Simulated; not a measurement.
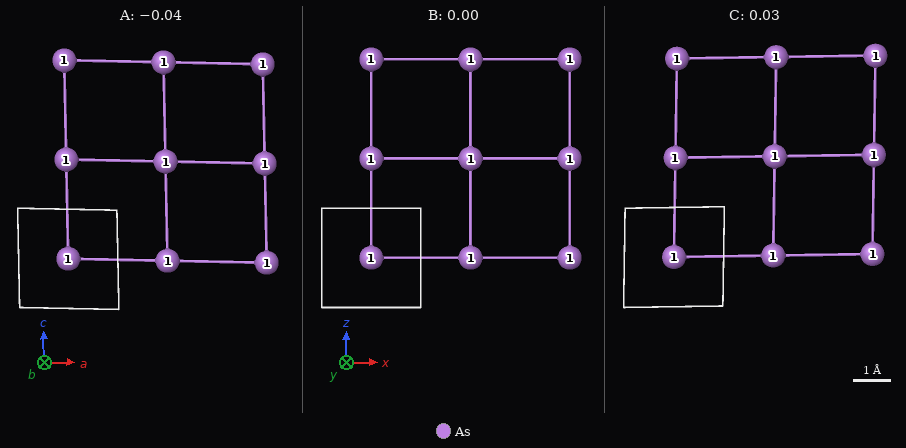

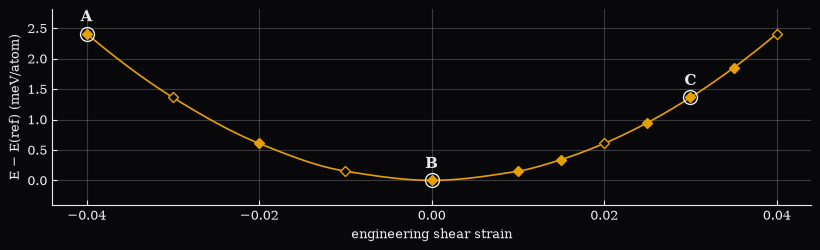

A scan of solid As (Pm-3m): the cell is strained in shear in the xz plane, with the atoms kept at their fractional coordinates. x, y and z are the Cartesian axes of the input. The lettered frames are marked on the plot. Hollow markers are points alike by symmetry, not computed again. A ball-and-stick model of the cell of the calculation, repeated 3 × 3 × 3 with one cell outlined, seen along the b axis.

Level of theory: DFT PBEsol, scalar-relativistic, plane waves, PAW. (plane-wave cutoff 420 eV; k-point mesh 18 × 18 × 18; occupations gaussian; smearing width 0.15 eV; no spin polarisation). Energies (free energies at the smearing named) are counted from the cell as listed in its source, which wasn't relaxed.

> Describe the profile.

Of the computed points the lowest is at the strain 0.00, 0.00 meV/atom. At the ends of the scan the energy is 2.41 meV/atom (−0.04) and 2.41 meV/atom (0.04). The unrelaxed reference is under a pressure of −1.1 GPa. The distortion takes the space group from Pm-3m to Cmmm. At the strain −0.04 the cell of the drawing goes a 2.704 → 2.704 Å, c 2.704 → 2.704 Å, β 90.0° → 92.3°.

Timing: 8 of the runs behind this (PBEsol single point) took 3.9 to 15 s of wall time each (median 11 s), on one thread (processor not recorded). Launch command: `dft run input.yaml --threads 1 --pin off --max-ram 1228MiB --backend cpu --events-out ev --progress --plain --runs-dir out`. The program was a development build.
